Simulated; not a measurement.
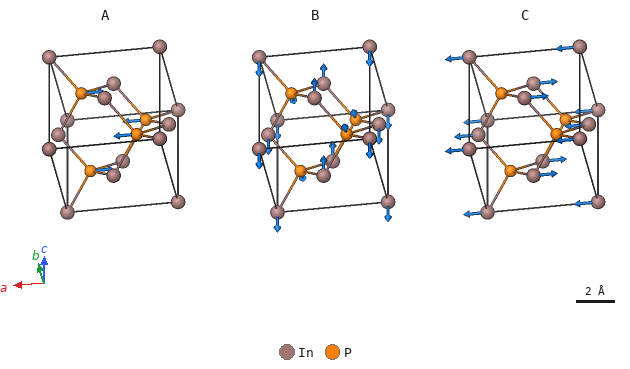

Three modes of solid InP at the zone centre of a doubled cell, in no order (one member of each degenerate set). The blue arrows give the relative displacements of the atoms. The picture is a ball-and-stick view of the conventional cell (2 times the calculation's cell), seen from a free direction. Lengths and directions refer to the drawn axes.

Method: DFT PBE, scalar-relativistic, plane waves, PAW. Settings: plane-wave cutoff 420 eV; k-point mesh 8 × 8 × 6; occupations gaussian; smearing width 0.05 eV; no spin polarisation.

Frequencies are those without the non-analytic (LO–TO) term.

> Order them from the lowest to the highest frequency (imaginary ones first).

B (66 cm⁻¹), C (170 cm⁻¹), A (306 cm⁻¹). B, doubly degenerate: Atoms of one kind move against one another, with no net shift of any sublattice; it mainly bends the In–P bonds; the kinetic energy is shared as In 88 %, P 12 %. C, non-degenerate: The P atoms stay at rest; atoms of one kind move against one another, with no net shift of their sublattice. A, non-degenerate: The In atoms stay at rest; atoms of one kind move against one another, with no net shift of their sublattice.

The PBE phonon run behind this needed 48 s of wall time on 2 threads of Intel Xeon at 2.7 GHz, with a peak memory of 0.7 GiB. Command: `dft run input.yaml --threads 2 --pin off --max-ram 5120MiB --backend cpu --events-out ev --progress --plain --runs-dir out`. The host was shared, so the time is rough. The program was a development build.
